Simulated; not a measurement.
Geometry relaxation, with input and output: Mo9S16 (part 1 of 3)

System: Mo9S16 (defect cell, 25 atoms in the cell).
Method: DFT PBE+D3(BJ), scalar-relativistic, plane waves, PAW, spin-polarised.

The structure derives from a Materials Project entry. It belongs to a series of runs on one base structure; here: Mo interstitial, charge +0, atoms relaxed at the host's cell.

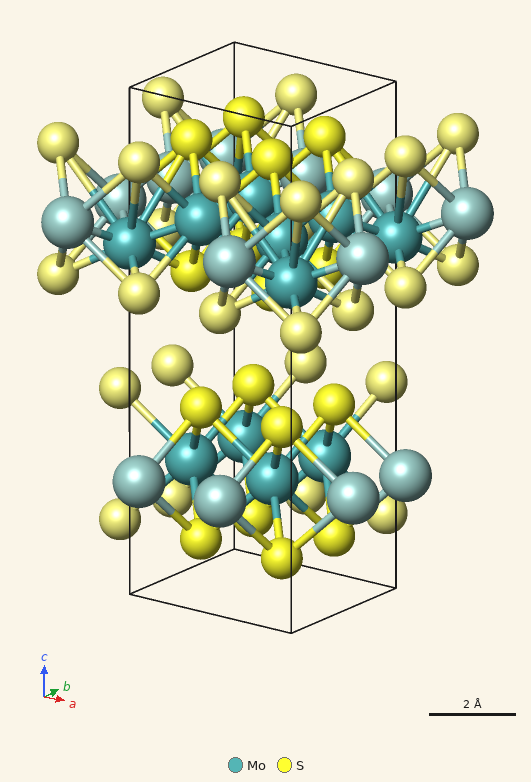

**Figure 1.** The starting structure (ball-and-stick view of the cell of the calculation, seen slightly off an axis; neighbours outside the cell are drawn fainter). An atom can appear more than once, as a periodic image.

The input:
```yaml
crystal:
  lattice:
    - [3.1492851962, -5.4547219672, 0.0]
    - [-6.2985703922, -1.0e-10, 0.0]
    - [0.0, 0.0, -12.0938541965]
  atoms:
    - { symbol: Mo, position: [0.3333333333, 0.1666666667, 0.750218468] }
    - { symbol: Mo, position: [0.8333333333, 0.1666666667, 0.750218468] }
    - { symbol: Mo, position: [0.3333333333, 0.6666666667, 0.750218468] }
    - { symbol: Mo, position: [0.8333333333, 0.6666666667, 0.750218468] }
    - { symbol: Mo, position: [0.1666666667, 0.3333333333, 0.249781532] }
    - { symbol: Mo, position: [0.6666666667, 0.3333333333, 0.249781532] }
    - { symbol: Mo, position: [0.1666666667, 0.8333333333, 0.249781532] }
    - { symbol: Mo, position: [0.6666666667, 0.8333333333, 0.249781532] }
    - { symbol: S, position: [0.1666666667, 0.3333333333, 0.6207429418] }
    - { symbol: S, position: [0.6666666667, 0.3333333333, 0.6207429418] }
    - { symbol: S, position: [0.1666666667, 0.8333333333, 0.6207429418] }
    - { symbol: S, position: [0.6666666667, 0.8333333333, 0.6207429418] }
    - { symbol: S, position: [0.3333333333, 0.1666666667, 0.1203066702] }
    - { symbol: S, position: [0.8333333333, 0.1666666667, 0.1203066702] }
    - { symbol: S, position: [0.3333333333, 0.6666666667, 0.1203066702] }
    - { symbol: S, position: [0.8333333333, 0.6666666667, 0.1203066702] }
    - { symbol: S, position: [0.1666666667, 0.3333333333, 0.8796933298] }
    - { symbol: S, position: [0.6666666667, 0.3333333333, 0.8796933298] }
    - { symbol: S, position: [0.1666666667, 0.8333333333, 0.8796933298] }
    - { symbol: S, position: [0.6666666667, 0.8333333333, 0.8796933298] }
    - { symbol: S, position: [0.3333333333, 0.1666666667, 0.3792570582] }
    - { symbol: S, position: [0.8333333333, 0.1666666667, 0.3792570582] }
    - { symbol: S, position: [0.3333333333, 0.6666666667, 0.3792570582] }
    - { symbol: S, position: [0.8333333333, 0.6666666667, 0.3792570582] }
    - { symbol: Mo, position: [0.0, 0.0, 0.6923076923], spin: 2.0 }
  host:
    lattice:
      - [3.1492851961, 0.0, 0.0]
      - [-1.5746425981, 2.7273609836, 0.0]
      - [0.0, 0.0, 12.0938541965]
    atoms:
      - { symbol: Mo, position: [0.6666666667, 0.3333333333, 0.249781532] }
      - { symbol: Mo, position: [0.3333333333, 0.6666666667, 0.750218468] }
      - { symbol: S, position: [0.3333333333, 0.6666666667, 0.3792570582] }
      - { symbol: S, position: [0.6666666667, 0.3333333333, 0.8796933298] }
      - { symbol: S, position: [0.3333333333, 0.6666666667, 0.1203066702] }
      - { symbol: S, position: [0.6666666667, 0.3333333333, 0.6207429418] }
basis:
  ecutwfc: 420
  xc_grid: 2
kpoints:
  mp_grid: { grid: [3, 3, 2], shift: [0.0, 0.0, 0.5] }
hamiltonian:
  xc: pbe
  dispersion: d3bj
scf:
  occupations: { method: gaussian, width: 0.01 }
output:
  forces: true
  stress: false
  eigenvalues: true
  populations: true
  charged_corrections:
    defect_position: [0.0, 0.0, 0.69230769]
    epsilon: [[15.7257, 0.0, 0.0], [0.0, 15.7257, 0.0], [0.0, 0.0, 7.2029]]
  write_density: true
  write_potential: true
  elf: true
  volumetric_format: npy
magnetization:
  spin_polarized: true
relax:
  adjacent_minimum: "off"
  f_tol: 0.025
  max_steps: 45
```

Run on 4 threads of Arm Neoverse V2, 24 GiB of memory available, shared host.

Run as:
```bash
dft run input.yaml --threads 4 --pin off --max-ram 10240MiB --backend cpu --events-out ev --progress --plain --runs-dir out
```

Log:
```
Engine: dft, aarch64-unknown-linux-gnu
Pseudopotentials: kind: paw
Pseudopotential: Mo, paw, valence charge 14, recommended cutoff 420 eV (normal), Mo.paw
Pseudopotential: S, paw, valence charge 6, recommended cutoff 420 eV (normal), S.paw
Functional definition: PBE
  parameter kappa = 0.804
  parameter beta = 0.06672455060314922
  exchange = pbe_x(kappa = kappa, mu = beta*pi^2/3)
  correlation = pbe_c(beta = beta)
Crystal: 25 atoms, lattice volume = 415.508 Å³
Basis set: ecut = 420 eV, 8153 PW (Γ), exchange–correlation on 90×90×162 points (8 copies of the dense FFT grid, shifted against one another)
Bands: 137, of which v1, the nominal top of the filled ones, is band 111 counted from 1 (110 counted from 0)
Symmetry: 6 space group operations
Space group: P3m1 (ITA 156), of the structure as read, at distance tolerance 7.5e-5 Å
Magnetic group: BNS 156.49 (UNI 1279), of the structure as read, at distance tolerance 7.5e-5 Å
k-points: 4 of 18 (time reversal used)
Non-local potential: Mo, projectors of the file, l = 0: 3, l = 1: 2, l = 2: 2, l = 3: 1
Non-local potential: S, projectors of the file, l = 0: 2, l = 1: 2, l = 2: 2
PAW form: soft (Blöchl's): semilocal exchange-correlation on the pseudo side does not see the compensation charge
PAW one-centre angular grid: Mo, 590 points (default); XC on 64 Gauss nodes
PAW one-centre angular grid: S, 110 points (default); XC on 64 Gauss nodes
Starting moments: Σ|m| = 2 μB on 1 of 25 sites
Initial wavefunctions: pseudopotential atomic-orbital guess
Functional: x = pbe(κ = 0.804, μ = 0.2195149727645171), c = pbe(β = 0.06672455060314922)
SCF iter   1: F=—  HF=-59047.453845 eV  |F-HF|=—  |Δ(HF+E_count)|=         —  Δρ=4.32e-2 (↑4.16e-2 ↓4.32e-2)  dr2=4.53e1  dr2_m=2.33e-1  M=1.556 μB ∫|m|=1.660 μB  β_m=0.30  ethr=3.10e-3  ⟨swp⟩=6.6  Hψ=4677  notcnv=0  defer=3
Mixer restart at iter 1: flushing history
preconditioner: auto → Resta (q_TF=auto, 2.458 Å⁻¹)  ε∞=7.7  [insulator: Δε(μ)=0.016 eV  Ē_g=8.602 eV  σ=0.010 eV  W_gap=0.74  n_scr=110 (ndim 8)  ℏωp=22.3 eV  f_vac=0.000  D(μ)=13.08/eV (n_scr^D=110)  ε∞_Penn≈7.7]
spin=Collinear: Resta preconditioning applied to the charge; magnetization (m = ρ↑ − ρ↓) channel mixes plain (no charge-response kernel on spin).
SCF iter   2: F=—  HF=-59042.865329 eV  |F-HF|=—  |Δ(HF+E_count)|=    4.59e0  Δρ=2.36e-2 (↑2.07e-2 ↓2.36e-2)  dr2=9.43e0  dr2_m=1.68e-1  M=1.556 μB ∫|m|=1.587 μB  β_m=0.40  ethr=3.10e-3  ⟨swp⟩=2.9  Hψ=2108  notcnv=0  defer=164
SCF iter   3: F=—  HF=-59044.814966 eV  |F-HF|=—  |Δ(HF+E_count)|=    1.95e0  Δρ=1.08e-2 (↑9.72e-3 ↓1.08e-2)  dr2=2.46e0  dr2_m=7.51e-2  M=1.483 μB ∫|m|=1.501 μB  β_m=0.58  ethr=3.10e-3  ⟨swp⟩=2.2  Hψ=1653  notcnv=0  defer=164
SCF iter   4: F=—  HF=-59045.554423 eV  |F-HF|=—  |Δ(HF+E_count)|=   7.39e-1  Δρ=7.49e-3 (↑7.23e-3 ↓7.49e-3)  dr2=1.61e0  dr2_m=2.69e-2  M=1.111 μB ∫|m|=1.126 μB  β_m=0.50  ethr=1.11e-3  ⟨swp⟩=3.0  Hψ=1677  notcnv=0  defer=166
SCF iter   5: F=—  HF=-59045.509961 eV  |F-HF|=—  |Δ(HF+E_count)|=   4.45e-2  Δρ=2.94e-3 (↑2.29e-3 ↓2.94e-3)  dr2=9.96e-2  dr2_m=9.59e-3  M=1.111 μB ∫|m|=1.119 μB  β_m=0.71  ethr=7.26e-4  ⟨swp⟩=2.8  Hψ=1532  notcnv=0  defer=166
SCF iter   6: F=—  HF=-59045.526519 eV  |F-HF|=—  |Δ(HF+E_count)|=         —  Δρ=1.66e-3 (↑1.66e-3 ↓1.24e-3)  dr2=8.27e-2  dr2_m=6.66e-4  M=1.111 μB ∫|m|=1.114 μB  β_m=0.71  ethr=4.49e-5  ⟨swp⟩=3.0  Hψ=1957  notcnv=0  defer=166
SCF iter   7: F=—  HF=-59045.538498 eV  |F-HF|=—  |Δ(HF+E_count)|=   1.20e-2  Δρ=5.94e-4 (↑5.94e-4 ↓5.66e-4)  dr2=1.11e-2  dr2_m=1.25e-4  M=1.110 μB ∫|m|=1.112 μB  β_m=0.70  ethr=3.72e-5  ⟨swp⟩=2.8  Hψ=1664  notcnv=0  defer=166
SCF iter   8: F=—  HF=-59045.537860 eV  |F-HF|=—  |Δ(HF+E_count)|=   6.38e-4  Δρ=2.28e-4 (↑2.28e-4 ↓1.80e-4)  dr2=1.40e-3  dr2_m=1.88e-5  M=1.111 μB ∫|m|=1.113 μB  β_m=0.73  ethr=4.99e-6  ⟨swp⟩=2.5  Hψ=1440  notcnv=0  defer=166
SCF iter   9: F=—  HF=-59045.538091 eV  |F-HF|=—  |Δ(HF+E_count)|=   2.31e-4  Δρ=1.18e-4 (↑9.99e-5 ↓1.18e-4)  dr2=4.09e-4  dr2_m=1.87e-6  M=1.111 μB ∫|m|=1.114 μB  β_m=0.73  ethr=6.32e-7  ⟨swp⟩=2.0  Hψ=1624  notcnv=0  defer=166
SCF iter  10: F=—  HF=-59045.538194 eV  |F-HF|=—  |Δ(HF+E_count)|=   1.02e-4  Δρ=7.43e-5 (↑7.01e-5 ↓7.43e-5)  dr2=2.04e-4  dr2_m=4.71e-7  M=1.111 μB ∫|m|=1.113 μB  β_m=0.64  ethr=1.84e-7  ⟨swp⟩=2.0  Hψ=1560  notcnv=0  defer=166
SCF iter  11: F=—  HF=-59045.538211 eV  |F-HF|=—  |Δ(HF+E_count)|=   1.73e-5  Δρ=3.13e-5 (↑3.13e-5 ↓3.10e-5)  dr2=3.50e-5  dr2_m=9.61e-8  M=1.111 μB ∫|m|=1.114 μB  β_m=0.60  ethr=9.21e-8  ⟨swp⟩=2.0  Hψ=1562  notcnv=0  defer=166
SCF iter  12: F=—  HF=-59045.538220 eV  |F-HF|=—  |Δ(HF+E_count)|=   8.85e-6  Δρ=1.11e-5 (↑1.11e-5 ↓1.01e-5)  dr2=2.56e-6  dr2_m=7.45e-8  M=1.111 μB ∫|m|=1.114 μB  β_m=0.67  ethr=7.04e-9  ⟨swp⟩=15.9  Hψ=10293  notcnv=0
SCF iter  13: F=-59045.538223 eV  HF=-59045.538223 eV  |F-HF|=1.91e-7  |Δ(HF+E_count)|=   2.56e-6  Δρ=4.73e-6 (↑3.76e-6 ↓4.73e-6)  dr2=4.08e-7  dr2_m=1.94e-8  M=1.111 μB ∫|m|=1.114 μB  ethr=1.15e-9  ⟨swp⟩=10.0  Hψ=7797  notcnv=0
SCF 1 converged in 13 iterations: F = -59045.538223 eV  dr2 = 4.08e-7
  greatest PAW one-centre occupation: 1.014 electrons in one spin orbital (limit 2), on the Mo atom at site 24 (counted from 0), in its partial waves of l = 1
relax step   1: F+E_penalty+E_count = -59045.53822280 eV  Δ(F+E_penalty+E_count) = +0.000e0 eV  max|allowed force component| = 1.786e1 eV/Å  Δτ_max = 0.0000 Å  (13 SCF iters, dr2 threshold 1.56e-5 eV, accepted)
Initial density: handed on by an earlier stage of this run
Starting moments: Σ|m| = 2 μB on 1 of 25 sites; this step starts from the density that it was given
Initial wavefunctions: those handed on with the density
iter 1 solved again at ethr=9.71e-4 eV; its pass at ethr=3.10e-3 eV (dr2=2.16e0 eV) is discarded
SCF iter   1: F=—  HF=-59053.647057 eV  |F-HF|=—  |Δ(HF+E_count)|=         —  Δρ=1.02e-2 (↑1.02e-2 ↓9.11e-3)  dr2=2.14e0  dr2_m=9.41e-2  M=0.222 μB ∫|m|=0.333 μB  β_m=0.30  ethr=9.71e-4  ⟨swp⟩=1.0  Hψ=4433  notcnv=0  defer=91
preconditioner: auto → Resta (q_TF=auto, 2.458 Å⁻¹)  ε∞=9.1  [insulator: Δε(μ)=0.066 eV  Ē_g=7.826 eV  σ=0.010 eV  W_gap=1.00  n_scr=110 (ndim 8)  ℏωp=22.3 eV  f_vac=0.007  D(μ)=0.00/eV (n_scr^D=0)  ε∞_Penn≈9.1]
spin=Collinear: Resta preconditioning applied to the charge; magnetization (m = ρ↑ − ρ↓) channel mixes plain (no charge-response kernel on spin).
SCF iter   2: F=—  HF=-59055.341565 eV  |F-HF|=—  |Δ(HF+E_count)|=    1.69e0  Δρ=6.43e-3 (↑6.43e-3 ↓6.19e-3)  dr2=6.63e-1  dr2_m=4.97e-2  M=0.222 μB ∫|m|=0.314 μB  β_m=0.46  ethr=9.66e-4  ⟨swp⟩=2.2  Hψ=1501  notcnv=0  defer=127
SCF iter   3: F=—  HF=-59056.452539 eV  |F-HF|=—  |Δ(HF+E_count)|=    1.11e0  Δρ=3.18e-3 (↑3.18e-3 ↓3.12e-3)  dr2=2.50e-1  dr2_m=7.59e-3  M=0.265 μB ∫|m|=0.305 μB  β_m=0.44  ethr=2.99e-4  ⟨swp⟩=3.0  Hψ=1782  notcnv=0  defer=161
SCF iter   4: F=—  HF=-59056.546741 eV  |F-HF|=—  |Δ(HF+E_count)|=   9.42e-2  Δρ=1.36e-3 (↑1.12e-3 ↓1.36e-3)  dr2=1.76e-2  dr2_m=1.05e-3  M=0.338 μB ∫|m|=0.353 μB  β_m=0.62  ethr=1.12e-4  ⟨swp⟩=3.0  Hψ=1632  notcnv=0  defer=160
SCF iter   5: F=—  HF=-59056.546029 eV  |F-HF|=—  |Δ(HF+E_count)|=   7.12e-4  Δρ=7.00e-4 (↑7.00e-4 ↓6.80e-4)  dr2=3.24e-3  dr2_m=1.14e-3  M=0.509 μB ∫|m|=0.514 μB  β_m=0.81  ethr=7.93e-6  ⟨swp⟩=3.0  Hψ=2189  notcnv=0  defer=160
SCF iter   6: F=—  HF=-59056.549437 eV  |F-HF|=—  |Δ(HF+E_count)|=   3.41e-3  Δρ=4.51e-4 (↑3.64e-4 ↓4.51e-4)  dr2=2.50e-3  dr2_m=3.94e-4  M=0.619 μB ∫|m|=0.628 μB  β_m=0.90  ethr=1.46e-6  ⟨swp⟩=2.0  Hψ=1977  notcnv=0  defer=160
SCF iter   7: F=—  HF=-59056.549807 eV  |F-HF|=—  |Δ(HF+E_count)|=   3.69e-4  Δρ=3.04e-4 (↑2.89e-4 ↓3.04e-4)  dr2=2.15e-3  dr2_m=1.35e-4  M=0.661 μB ∫|m|=0.675 μB  β_m=0.84  ethr=1.12e-6  ⟨swp⟩=2.0  Hψ=1889  notcnv=0  defer=160
SCF iter   8: F=—  HF=-59056.549984 eV  |F-HF|=—  |Δ(HF+E_count)|=   1.77e-4  Δρ=1.31e-4 (↑1.15e-4 ↓1.31e-4)  dr2=5.31e-4  dr2_m=9.20e-6  M=0.666 μB ∫|m|=0.685 μB  β_m=0.81  ethr=9.69e-7  ⟨swp⟩=2.0  Hψ=1441  notcnv=0  defer=160
SCF iter   9: F=—  HF=-59056.549999 eV  |F-HF|=—  |Δ(HF+E_count)|=   1.50e-5  Δρ=7.85e-5 (↑7.85e-5 ↓7.61e-5)  dr2=1.91e-4  dr2_m=4.43e-6  M=0.666 μB ∫|m|=0.687 μB  β_m=0.69  ethr=2.39e-7  ⟨swp⟩=2.0  Hψ=1662  notcnv=0  defer=160
iter 10 did not close the SCF: its close was put off for a magnetic moment that had not settled (scf_convergence_deferred on its scf_iter line)
SCF iter  10: F=-59056.549979 eV  HF=-59056.549983 eV  |F-HF|=3.96e-6  |Δ(HF+E_count)|=   1.58e-5  Δρ=2.34e-5 (↑2.30e-5 ↓2.34e-5)  dr2=7.47e-6  dr2_m=1.14e-6  M=0.666 μB ∫|m|=0.687 μB  β_m=0.78  ethr=4.50e-8  ⟨swp⟩=16.1  Hψ=9474  notcnv=0
SCF iter  11: F=-59056.549982 eV  HF=-59056.549984 eV  |F-HF|=2.14e-6  |Δ(HF+E_count)|=   1.13e-6  Δρ=1.21e-5 (↑1.02e-5 ↓1.21e-5)  dr2=3.27e-6  dr2_m=2.18e-7  M=0.666 μB ∫|m|=0.687 μB  ethr=3.36e-9  ⟨swp⟩=7.2  Hψ=7511  notcnv=0
SCF 2 converged in 11 iterations: F = -59056.549982 eV  dr2 = 3.27e-6
[... from here on the iterations of each SCF are left out, up to the last one ...]
relax step   2: F+E_penalty+E_count = -59056.54998223 eV  Δ(F+E_penalty+E_count) = -1.101e1 eV  max|allowed force component| = 5.434e0 eV/Å  Δτ_max = 0.1999 Å  (11 SCF iters, dr2 threshold 1.00e-4 eV, accepted)
[... from here on the SCF iterations and repeated set-up lines of each step are left out, up to the last step ...]
SCF 3 converged in 9 iterations: F = -59059.669984 eV  dr2 = 3.14e-5
relax step   3: F+E_penalty+E_count = -59059.66998440 eV  Δ(F+E_penalty+E_count) = -3.120e0 eV  max|allowed force component| = 5.219e0 eV/Å  Δτ_max = 0.1949 Å  (9 SCF iters, dr2 threshold 1.00e-4 eV, accepted)
SCF 4 converged in 8 iterations: F = -59060.978350 eV  dr2 = 9.77e-6
relax step   4: F+E_penalty+E_count = -59060.97834980 eV  Δ(F+E_penalty+E_count) = -1.308e0 eV  max|allowed force component| = 3.412e0 eV/Å  Δτ_max = 0.1949 Å  (8 SCF iters, dr2 threshold 1.00e-4 eV, accepted)
SCF 5 converged in 10 iterations: F = -59061.582770 eV  dr2 = 9.35e-5
relax step   5: F+E_penalty+E_count = -59061.58276979 eV  Δ(F+E_penalty+E_count) = -6.044e-1 eV  max|allowed force component| = 3.395e0 eV/Å  Δτ_max = 0.2000 Å  (10 SCF iters, dr2 threshold 1.00e-4 eV, accepted)
SCF 6 converged in 10 iterations: F = -59062.315479 eV  dr2 = 1.25e-5
relax step   6: F+E_penalty+E_count = -59062.31547927 eV  Δ(F+E_penalty+E_count) = -7.327e-1 eV  max|allowed force component| = 3.275e0 eV/Å  Δτ_max = 0.1946 Å  (10 SCF iters, dr2 threshold 1.00e-4 eV, accepted)
SCF 7 converged in 10 iterations: F = -59063.055338 eV  dr2 = 6.86e-5
relax step   7: F+E_penalty+E_count = -59063.05533761 eV  Δ(F+E_penalty+E_count) = -7.399e-1 eV  max|allowed force component| = 2.406e0 eV/Å  Δτ_max = 0.1962 Å  (10 SCF iters, dr2 threshold 1.00e-4 eV, accepted)
SCF 8 converged in 10 iterations: F = -59063.666169 eV  dr2 = 5.66e-5
relax step   8: F+E_penalty+E_count = -59063.66616906 eV  Δ(F+E_penalty+E_count) = -6.108e-1 eV  max|allowed force component| = 1.466e0 eV/Å  Δτ_max = 0.1999 Å  (10 SCF iters, dr2 threshold 1.00e-4 eV, accepted)
SCF 9 converged in 13 iterations: F = -59064.303453 eV  dr2 = 1.91e-6
relax step   9: F+E_penalty+E_count = -59064.30345285 eV  Δ(F+E_penalty+E_count) = -6.373e-1 eV  max|allowed force component| = 1.882e0 eV/Å  Δτ_max = 0.2000 Å  (13 SCF iters, dr2 threshold 1.00e-4 eV, accepted)
SCF 10 converged in 11 iterations: F = -59064.712228 eV  dr2 = 8.22e-5
relax step  10: F+E_penalty+E_count = -59064.71222804 eV  Δ(F+E_penalty+E_count) = -4.088e-1 eV  max|allowed force component| = 9.968e-1 eV/Å  Δτ_max = 0.1953 Å  (11 SCF iters, dr2 threshold 1.00e-4 eV, accepted)
SCF 11 converged in 10 iterations: F = -59064.800053 eV  dr2 = 2.81e-5
relax step  11: F+E_penalty+E_count = -59064.80005282 eV  Δ(F+E_penalty+E_count) = -8.782e-2 eV  max|allowed force component| = 8.024e-1 eV/Å  Δτ_max = 0.1054 Å  (10 SCF iters, dr2 threshold 1.00e-4 eV, accepted)
SCF 12 converged in 9 iterations: F = -59064.852673 eV  dr2 = 8.48e-6
relax step  12: F+E_penalty+E_count = -59064.85267264 eV  Δ(F+E_penalty+E_count) = -5.262e-2 eV  max|allowed force component| = 4.114e-1 eV/Å  Δτ_max = 0.0461 Å  (9 SCF iters, dr2 threshold 1.00e-4 eV, accepted)
SCF 13 converged in 10 iterations: F = -59064.808802 eV  dr2 = 2.15e-5
relax step  13: F+E_penalty+E_count = -59064.80880175 eV  Δ(F+E_penalty+E_count) = +4.387e-2 eV  max|allowed force component| = 8.732e-1 eV/Å  Δτ_max = 0.0609 Å  (10 SCF iters, dr2 threshold 4.45e-5 eV, rejected (line search))
SCF 14 converged in 14 iterations: F = -59064.865823 eV  dr2 = 1.74e-8
relax step  14: F+E_penalty+E_count = -59064.86582342 eV  Δ(F+E_penalty+E_count) = -1.315e-2 eV  max|allowed force component| = 4.593e-2 eV/Å  Δτ_max = 0.0292 Å  (14 SCF iters, accepted)
```

Run time: the PBE+D3(BJ) relaxation behind this (25 atoms in its input) took 6 min on 4 threads of Arm Neoverse V2. The machine was shared, so the time is rough. The program was a development build.
